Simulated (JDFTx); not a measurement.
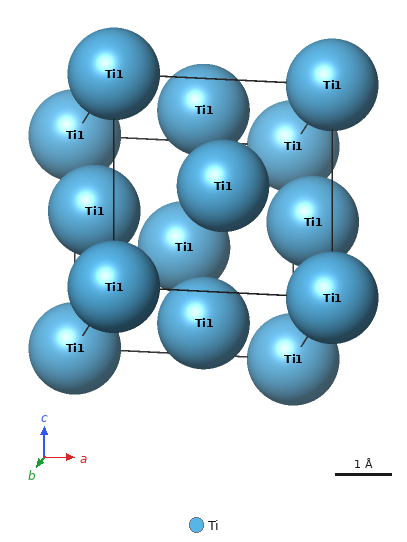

The structure (spheres-only view of the cell 4 times as large as that of the calculation, set on its symmetry axes, seen at an oblique angle; atoms are numbered from 1 in the order of the input).

# Single-point calculation at one volume of an equation of state of Ti

The run: single-point calculation at one volume of an equation of state of Ti (Fm-3m, 1 atom in the cell). Method and program: Kohn-Sham DFT of a periodic cell, PBE, PseudoDojo-SR-PBE-0.5-standard, no spin polarisation (JDFTx 1.7.0 (patched build)).

The structure derives from an entry of the Crystallography Open Database. It belongs to a series of runs on one base structure; here: volume scaled by 0.94.

## The input
```
lattice \
    0.0000000000     3.7578334058     3.7578334058 \
    3.7578334058     0.0000000000     3.7578334058 \
    3.7578334058     3.7578334058     0.0000000000
coords-type Lattice
ion Ti     0.0000000000     0.0000000000     0.0000000000 1

ion-species pseudo/Ti.upf
elec-cutoff 42
elec-ex-corr gga-PBE
kpoint-folding 11 11 11
elec-smearing Fermi 0.0018374661
elec-n-bands 11
electronic-SCF nIterations 100 energyDiffThreshold 1e-08
electronic-minimize nIterations 30 energyDiffThreshold 1e-7
forces-output-coords Cartesian

dump-name run.$VAR
dump End Ecomponents EigStats BandEigs Kpoints Forces Stress
```

Run on 1 thread of Arm Neoverse V1, 24 GiB of memory available, shared host.

Command:
```bash
jdftx -c 1 -i Ti.in -o Ti.out
```

## What the program printed
```
*************** JDFTx 1.7.0 (patched build) ***************

Input parsed successfully to the following command list (including defaults):
[... the input with its defaults ...]

---------- Setting up symmetries ----------

Found 48 point-group symmetries of the bravais lattice
Found 48 space-group symmetries with basis
Applied RMS atom displacement 0 bohrs to make symmetries exact.

---------- Initializing the Grid ----------
R =
[            0      3.75783      3.75783  ]
[      3.75783            0      3.75783  ]
[      3.75783      3.75783            0  ]
unit cell volume = 106.131
G =
[  -0.836012   0.836012   0.836012  ]
[   0.836012  -0.836012   0.836012  ]
[   0.836012   0.836012  -0.836012  ]
Minimum fftbox size, Smin = [  32  32  32  ]
Chosen fftbox size, S = [  32  32  32  ]

---------- Exchange Correlation functional ----------
Initalized PBE GGA exchange.
Initalized PBE GGA correlation.

---------- Setting up pseudopotentials ----------
Width of ionic core gaussian charges (only for fluid interactions / plotting) set to 0

Reading pseudopotential file 'pseudo/Ti.upf':
  'Ti' pseudopotential, 'PBE' functional
  Generated using ONCVPSP code by D. R. Hamann
  12 valence electrons, 4 orbitals, 6 projectors, 1001 radial grid points, with lMax = 2
    3S    l: 0   occupation:  2.0   eigenvalue: -2.301740
    3P    l: 1   occupation:  6.0   eigenvalue: -1.428110
    3D    l: 2   occupation:  2.0   eigenvalue: -0.156511
    4S    l: 0   occupation:  2.0   eigenvalue: -0.164159
  Core radius for overlap checks: 1.61 bohrs.

Initialized 1 species with 1 total atoms.

Folded 1 k-points by 11x11x11 to 1331 k-points.

---------- Setting up k-points, bands, fillings ----------
Reduced to 56 k-points under symmetry.
Computing the number of bands and number of electrons
Calculating initial fillings.
nElectrons:  12.000000   nBands: 11   nStates: 56

----- Setting up reduced wavefunction bases (one per k-point) -----
average nbasis = 1380.064 , ideal nbasis = 1379.782

---------- Setting up ewald sum ----------
Optimum gaussian width for ewald sums = 1.915754 bohr.
Real space sum over 2197 unit cells with max indices [  6  6  6  ]
Reciprocal space sum over 2197 terms with max indices [  6  6  6  ]

---------- Allocating electronic variables ----------
Initializing wave functions:  linear combination of atomic orbitals
Note: number of bands (11) exceeds available atomic orbitals (10)
Ti pseudo-atom occupations:   s ( 2 2 )  p ( 6 )  d ( 2 )
	FillingsUpdate:  mu: +0.602460091  nElectrons: 12.000000
LCAOMinimize: Iter:   0  F: -58.2671581151278488  |grad|_K:  5.641e-04  alpha:  1.000e+00
	FillingsUpdate:  mu: +0.596064999  nElectrons: 12.000000
LCAOMinimize: Iter:   1  F: -58.2678681492146779  |grad|_K:  4.217e-06  alpha:  6.672e-01  linmin: -7.974e-02  cgtest:  6.427e-01
LCAOMinimize: Encountered beta<0, resetting CG.
	FillingsUpdate:  mu: +0.596028433  nElectrons: 12.000000
LCAOMinimize: Iter:   2  F: -58.2678682012681435  |grad|_K:  8.385e-07  alpha:  8.639e-01  linmin: -8.300e-04  cgtest:  3.359e-03
	FillingsUpdate:  mu: +0.596036278  nElectrons: 12.000000
LCAOMinimize: Iter:   3  F: -58.2678682031365014  |grad|_K:  8.474e-09  alpha:  7.838e-01  linmin:  3.897e-03  cgtest: -1.131e-01
LCAOMinimize: Converged (|Delta F|<1.000000e-06 for 2 iters).

-------- Electronic minimization -----------
Will mix electronic density at each iteration.
	FillingsUpdate:  mu: +0.596036278  nElectrons: 12.000000
	FillingsUpdate:  mu: +0.573695312  nElectrons: 12.000000
SCF: Cycle:  0   F: -58.293466103428024   dF: -2.560e-02   |Residual|: 1.229e-01   |deigs|: 5.782e-02
	FillingsUpdate:  mu: +0.553320627  nElectrons: 12.000000
SCF: Cycle:  1   F: -58.308744918721473   dF: -1.528e-02   |Residual|: 2.268e-02   |deigs|: 3.807e-02
	FillingsUpdate:  mu: +0.548501860  nElectrons: 12.000000
SCF: Cycle:  2   F: -58.309393628760638   dF: -6.487e-04   |Residual|: 9.137e-03   |deigs|: 8.151e-03
	FillingsUpdate:  mu: +0.549821578  nElectrons: 12.000000
SCF: Cycle:  3   F: -58.309383926175791   dF: +9.703e-06   |Residual|: 6.014e-03   |deigs|: 2.703e-03
	FillingsUpdate:  mu: +0.548949628  nElectrons: 12.000000
SCF: Cycle:  4   F: -58.309414448291591   dF: -3.052e-05   |Residual|: 9.117e-04   |deigs|: 1.564e-03
	FillingsUpdate:  mu: +0.548935502  nElectrons: 12.000000
SCF: Cycle:  5   F: -58.309415368696243   dF: -9.204e-07   |Residual|: 7.549e-04   |deigs|: 1.279e-04
	FillingsUpdate:  mu: +0.548864038  nElectrons: 12.000000
SCF: Cycle:  6   F: -58.309415661559839   dF: -2.929e-07   |Residual|: 2.567e-04   |deigs|: 1.016e-04
	FillingsUpdate:  mu: +0.548828312  nElectrons: 12.000000
SCF: Cycle:  7   F: -58.309415584877122   dF: +7.668e-08   |Residual|: 5.955e-04   |deigs|: 6.908e-05
	FillingsUpdate:  mu: +0.548872954  nElectrons: 12.000000
SCF: Cycle:  8   F: -58.309415709385092   dF: -1.245e-07   |Residual|: 1.504e-04   |deigs|: 8.896e-05
	FillingsUpdate:  mu: +0.548882440  nElectrons: 12.000000
SCF: Cycle:  9   F: -58.309415722389396   dF: -1.300e-08   |Residual|: 7.647e-05   |deigs|: 1.952e-05
	FillingsUpdate:  mu: +0.548882414  nElectrons: 12.000000
SCF: Cycle: 10   F: -58.309415723237322   dF: -8.479e-10   |Residual|: 7.400e-05   |deigs|: 6.560e-06
	FillingsUpdate:  mu: +0.548885686  nElectrons: 12.000000
SCF: Cycle: 11   F: -58.309415726176603   dF: -2.939e-09   |Residual|: 5.148e-05   |deigs|: 1.375e-05
SCF: Converged (|Delta E|<1.000000e-08 for 2 iters).

Setting wave functions to eigenvectors of Hamiltonian

# Stress tensor in Cartesian coordinates [Eh/a0^3]:
[ -0.000426947            0            0  ]
[            0 -0.000426947            0  ]
[            0            0 -0.000426947  ]

# Ionic positions in lattice coordinates:
ion Ti   0.000000000000000   0.000000000000000   0.000000000000000 1

# Forces in Cartesian coordinates:
force Ti   0.000000000000000   0.000000000000000  -0.000000000000000 1

# Energy components:
   Eewald =      -43.9229249528047276
       EH =       11.4636382655724756
     Eloc =      -42.3307907952220717
      Enl =        0.5655553730933136
      Exc =       -8.7681899341639458
 Exc_core =        1.0417986807972135
       KE =       23.6418184529454756
-------------------------------------
     Etot =      -58.3090949097822602
       TS =        0.0003208163943413
-------------------------------------
        F =      -58.3094157261766028

IonicMinimize: Iter:   0  F: -58.309415726176603  |grad|_K:  0.000e+00
IonicMinimize: Converged (|grad|_K<1.000000e-04).

#--- Lowdin population analysis ---
# oxidation-state Ti +0.110

Dumping 'run.eigStats' ...
	eMin: -1.527390 at state 0 ( [ +0.000000 +0.000000 +0.000000 ] spin 0 )
	HOMO: +0.545612 at state 16 ( [ +0.000000 +0.181818 +0.181818 ] spin 0 )
	mu  : +0.548886
	LUMO: +0.549449 at state 3 ( [ +0.000000 +0.000000 +0.272727 ] spin 0 )
	eMax: +1.193916 at state 16 ( [ +0.000000 +0.181818 +0.181818 ] spin 0 )
	HOMO-LUMO gap: +0.003837
	Optical gap  : +0.025330 at state 22 ( [ +0.000000 +0.181818 -0.272727 ] spin 0 )
Done!
```

## Summary

```csv
quantity,value
outcome,converged
space group (tolerance 0.01 Å),Fm-3m (225)
electrons treated,12
free energy,−1586.6800 eV
Fermi energy,14.936 eV
gap on the k-point mesh,none (metallic)
pressure,12.56 GPa
largest force (length of the vector),under 0.001 eV/Å
wall time,23 s
peak memory,0.07 GiB
```

The cell is under a pressure of 12.6 GPa at this level, so it is not at its equilibrium volume.
